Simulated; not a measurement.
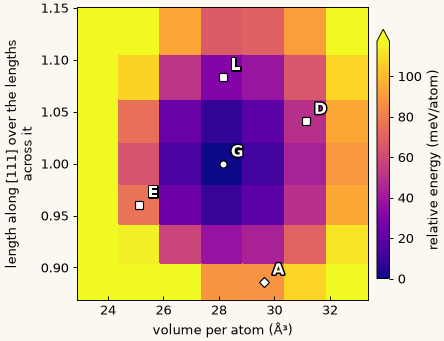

CdSe (F-43m, No. 216; 2 atoms in the cell). The energy is mapped over volume and the cell's shape. Coordinates scanned: (1) volume per atom; (2) length along [111] over the lengths across it, relative to the cubic cell. Nothing is relaxed (fractional coordinates fixed). Grid: 7 × 7 points. Points are written as (first, second). All energies are given in meV/atom relative to the lowest grid point. Computed with DFT PBEsol, scalar-relativistic, plane waves, PAW. Settings: cutoff 420 eV, k-mesh 10×10×10, gaussian smearing 0.05 eV, no spin polarisation.

The picture shows one coloured cell a grid point, one colour for all values above the top of the scale, lettered points.

Q: Is A the lowest point of the computed grid?

A: No. A lies 87 meV/atom above the lowest grid point, which is at (28.13 Å³, 1.000).

Q: What kind of point is each of D, E, G, L: minimum, saddle, maximum or slope?

A: D: on a slope; E: on a slope; G: minimum; L: on a slope. (In these two coordinates alone; a stationary point may lie a little off the grid point.)

Q: Which space group has the cell at each letter?

A: A: R3m; D: R3m; E: R3m; G: F-43m; L: R3m.

The run behind this (2 atoms in its input) took 8.4 min of wall time on one thread of Arm Neoverse V2. Command: `dft run input.yaml --threads 1 --pin off --max-ram 2048MiB --backend cpu --events-out ev --progress --plain --runs-dir out`. The host was shared with other jobs. The program was a development build.
